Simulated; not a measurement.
# A series of single points on BN

System: BN (2 atoms in the cell).
Method: DFT PBEsol, scalar-relativistic, plane waves, PAW, no spin polarisation.

The 5 runs differ only in the geometry, by an even scaling of the cell at fixed fractional positions. The structure derives from a Materials Project entry.

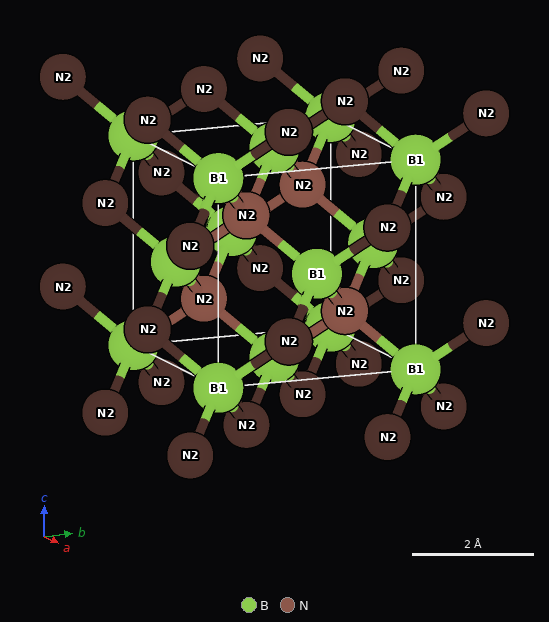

Figure 1. The structure of run 3 (ball-and-stick view of the cell 4 times as large as that of the calculation, set on its symmetry axes, seen slightly off an axis; neighbours outside the cell are drawn fainter; atoms are numbered from 1 in the order of the input).

**Input of run 3**
```yaml
crystal:
  lattice:
    - [0.0, 1.7789165812, 1.7789165812]
    - [1.7789165812, 0.0, 1.7789165812]
    - [1.7789165812, 1.7789165812, 0.0]
  atoms:
    - { symbol: B, position: [0.0, 0.0, 0.0] }
    - { symbol: "N", position: [0.75, 0.75, 0.75] }
basis:
  ecutwfc: 420
kpoints:
  mp_grid: { grid: [12, 12, 12] }
hamiltonian:
  xc: pbesol
scf:
  occupations: { method: gaussian, width: 0.02 }
output:
  forces: true
  stress: true
  eigenvalues: true
```

Lattice vectors (Å) and fractional positions of run 3:
```
   0.000000    1.778917    1.778917
   1.778917    0.000000    1.778917
   1.778917    1.778917    0.000000
B   0.000000  0.000000  0.000000
N   0.750000  0.750000  0.750000
```

Run 2 differs from it as follows:
```diff
-    - [0.0, 1.7789165812, 1.7789165812]
-    - [1.7789165812, 0.0, 1.7789165812]
-    - [1.7789165812, 1.7789165812, 0.0]
+    - [0.0, 1.7645576133, 1.7645576133]
+    - [1.7645576133, 0.0, 1.7645576133]
+    - [1.7645576133, 1.7645576133, 0.0]
```

**Results, with one run withheld**

| run | volume per atom (Å³) | free energy per atom, from the lowest run given (meV) | pressure (GPa) | gap on the mesh (eV) |
| --- | --- | --- | --- | --- |
| 1 | 5.324 | 65.59 | 43.98 | 4.39 |
| 2 | 5.494 | ? | ? | ? |
| 3 | 5.629 | 8.96 | 16.62 | 4.34 |
| 4 | 5.975 | 0.00 | −7.24 | 4.28 |
| 5 | 6.767 | 132.23 | −42.53 | 4.13 |

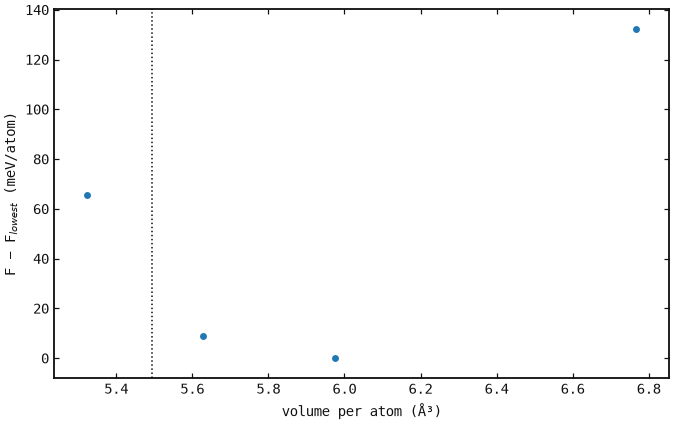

Figure 2. Free energy per atom of the runs given; the dotted line marks run 2.

What should run 2 give?

A quadratic polynomial in V^(−2/3) (the Birch–Murnaghan form), fitted to the 4 runs given, misses them by at most 0.30 meV per atom. With x = V^(−2/3) − 0.30680 Å⁻², it reads F = −2.466 − 343.72 x + 1.6826e+05 x² (meV per atom). At run 2 it gives 27.36 meV per atom, and the run itself gives 27.65. The slope of the fit gives a pressure −dF/dV of 28.06 GPa there, and the run prints 27.91 GPa. The two needn't agree exactly: the fit is approximate, and the printed stress is taken on a finite basis. The fit has its minimum at 5.855 Å³ per atom, where V d²F/dV² gives 388 GPa: the bulk modulus at this level, since symmetry fixes the shape and the positions. The gap on the mesh goes, without turning, from 4.39 eV in run 1 to 4.13 eV in run 5; run 2 has 4.36 eV. These are gaps of this functional on this mesh, which can miss the band edges; they aren't the measured gap.

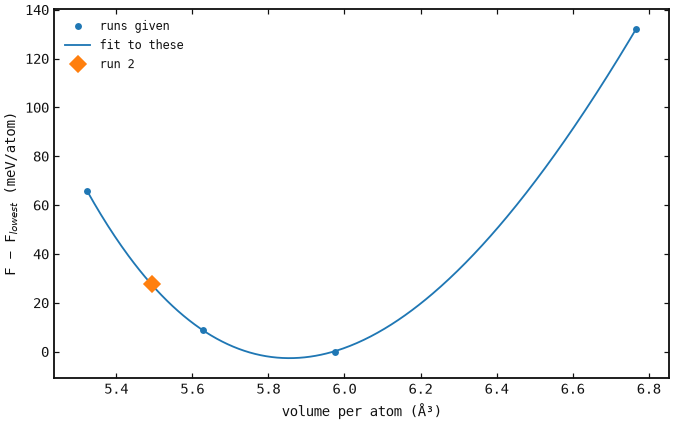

Figure 3. The fit and the withheld run.

**Output, shortened to warnings, some set-up lines, iterations and results (run 2)**
```
Basis set: ecut = 420 eV, 181 PW (Γ), exchange–correlation on 36×36×36 points (8 copies of the dense FFT grid, shifted against one another)
Symmetry: 24 space group operations
k-points: 72 of 1728 (time reversal used)
Initial density: superposition of atomic densities (neutral atoms: chi_scale 0, normalization atom), corrected by the library's trained network
[...]
SCF iter   1: F=—  HF=-533.779400 eV  |F-HF|=—  |Δ(HF+E_count)|=         —  Δρ=1.15e-2  dr2=1.04e-2  ethr=1.77e-3  ⟨swp⟩=4.8  Hψ=3712  notcnv=0
SCF iter   2: F=—  HF=-533.776094 eV  |F-HF|=—  |Δ(HF+E_count)|=   3.31e-3  Δρ=2.95e-3  dr2=6.59e-4  ethr=1.31e-4  ⟨swp⟩=2.3  Hψ=1512  notcnv=0
SCF iter   3: F=—  HF=-533.775910 eV  |F-HF|=—  |Δ(HF+E_count)|=   1.84e-4  Δρ=1.02e-3  dr2=6.32e-5  ethr=8.24e-6  ⟨swp⟩=3.0  Hψ=1024  notcnv=0
SCF iter   4: F=—  HF=-533.775905 eV  |F-HF|=—  |Δ(HF+E_count)|=   5.47e-6  Δρ=1.61e-4  dr2=1.00e-6  ethr=7.90e-7  ⟨swp⟩=2.0  Hψ=858  notcnv=0
SCF iter   5: F=-533.775905 eV  HF=-533.775905 eV  |F-HF|=4.13e-9  |Δ(HF+E_count)|=   8.54e-7  Δρ=7.76e-6  dr2=1.59e-9  ethr=1.25e-8  ⟨swp⟩=2.7  Hψ=849  notcnv=0
SCF iter   6: F=-533.775905 eV  HF=-533.775905 eV  |F-HF|=2.55e-11  |Δ(HF+E_count)|=   4.96e-9  Δρ=6.03e-7  dr2=7.04e-12  ethr=1.99e-11  ⟨swp⟩=1.7  Hψ=1985  notcnv=0
SCF 1 converged in 6 iterations: F = -533.775905 eV  dr2 = 7.04e-12
SCF converged after 6 iterations
Free energy (F): -533.775905 eV
Harris-Foulkes:  -533.775905 eV  (|F-HF|=2.55e-11)
Internal energy: -533.775905 eV  (E = F + TS)
E sigma→0 (E₀):  -533.775905 eV
Fermi energy:    14.515674 eV
--- Per-component energies (eV) ---
  E_band       = 32.482726
  E_kinetic    = 189.394637
  E_local      = -167.344617  (includes V_loc(G=0)·N_el)
  E_nonlocal   = 57.400852
  E_hartree    = 46.603723
  E_xc         = -93.766461
  E_vxc        = -117.107975  (∫ρ·V_xc dr)
  E_paw        = -199.000628  (= ΣΔE_a)
  E_vpaw       = -23.067709  (= ΣTr[D̂ρ^β])
  E_aug_tail   = 0.000099  (compensation charges beyond the density's cutoff)
  E_ewald      = -367.106321
  E_core_change = 0.042810  (= ΣΔE_core)
  E_smearing   = -0.000000  (= −TS)
  E_closure    = -0.000000  (closes the sum)
  Σ components = -533.775905   (vs F -533.775905, Δ=0.00e0)
--- Forces (eV/Å), atoms counted from 1 ---
  atom   1  B     -0.00000000     0.00000000     0.00000000
  atom   2  N      0.00000000     0.00000000    -0.00000000
  max |Σ_I F_I| component: 6.66e-16 eV/Å
--- Stress (GPa, compression-positive) ---
       27.911724       0.000000      -0.000000
       -0.000000      27.911724       0.000000
       -0.000000       0.000000      27.911724
  P = ⅓ Tr σ = 27.9117 GPa (279.117 kbar)
```

Timing: 5 timed runs behind this (PBEsol single point; inputs of 2 atoms) took 0.81 to 1 s of wall time each (median 0.85 s), on one thread (processor not recorded). The program was a development build.
